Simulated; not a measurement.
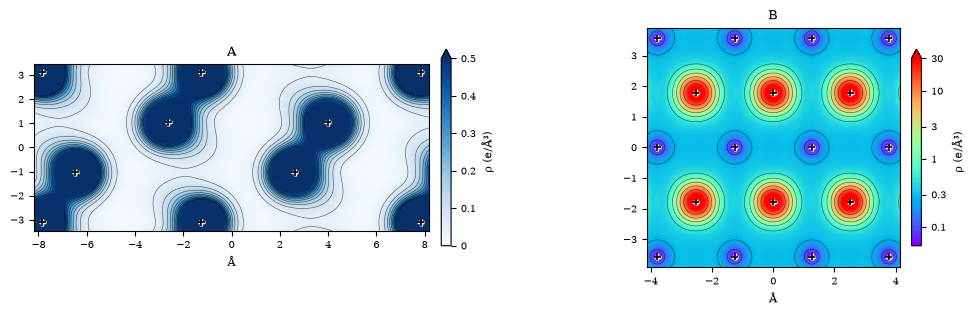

The valence charge density (pseudo) of 2 systems, each on a plane through atoms (crosses mark nuclei in the plane).

The calculation used DFT r2SCAN, scalar-relativistic, plane waves, PAW.

System 1: As, the (110) plane of the conventional cell. Space group R-3m; changed on purpose from its base cell (volume × 1.03, shape and atoms relaxed).

```
As
1.0
     3.58897    0.00000    0.00000
    -1.79448    3.10814    0.00000
     0.00000    0.00000   15.69493
As
6
Direct
  0.66667 0.33333 0.12314
  0.33333 0.66667 0.45647
  0.00000 0.00000 0.78981
  0.00000 0.00000 0.21019
  0.66667 0.33333 0.54353
  0.33333 0.66667 0.87686
```

System 2: BeCo, the (101̄) plane of the conventional cell. Space group Pm-3m; changed on purpose from its base cell (volume × 0.94); computed pressure about 15 GPa in this cell; spin-polarised.

```yaml
crystal:
  lattice:
    - [2.52034, 0.00000, 0.00000]
    - [0.00000, 2.52034, 0.00000]
    - [0.00000, 0.00000, 2.52034]
  atoms:
    - { symbol: Be, position: [0.00000, 0.00000, 0.00000] }
    - { symbol: Co, position: [0.50000, 0.50000, 0.50000] }
```

Question: Match each panel to its system.

Answer: Panel A is system 1, As: the plane holds As. As–As (2.48 Å): ρ at the midpoint is about 0.55 e/Å³. Panel B is system 2, BeCo: the plane holds Be and Co. Be–Co (2.18 Å): ρ at the midpoint is about 0.42 e/Å³.

Wall-clock times with 2 atoms in the input: r2SCAN single point, 11 s; r2SCAN fixed-volume relaxation, 23 s. They ran on one thread of AMD EPYC 9R45 (Zen 5). Launch command: `dft run input.yaml --threads 1 --pin off --max-ram 2560MiB --backend cpu --events-out ev --progress --plain --runs-dir out`. Each time covers all that its run computed. The hosts were shared with other jobs. The program was a development build.
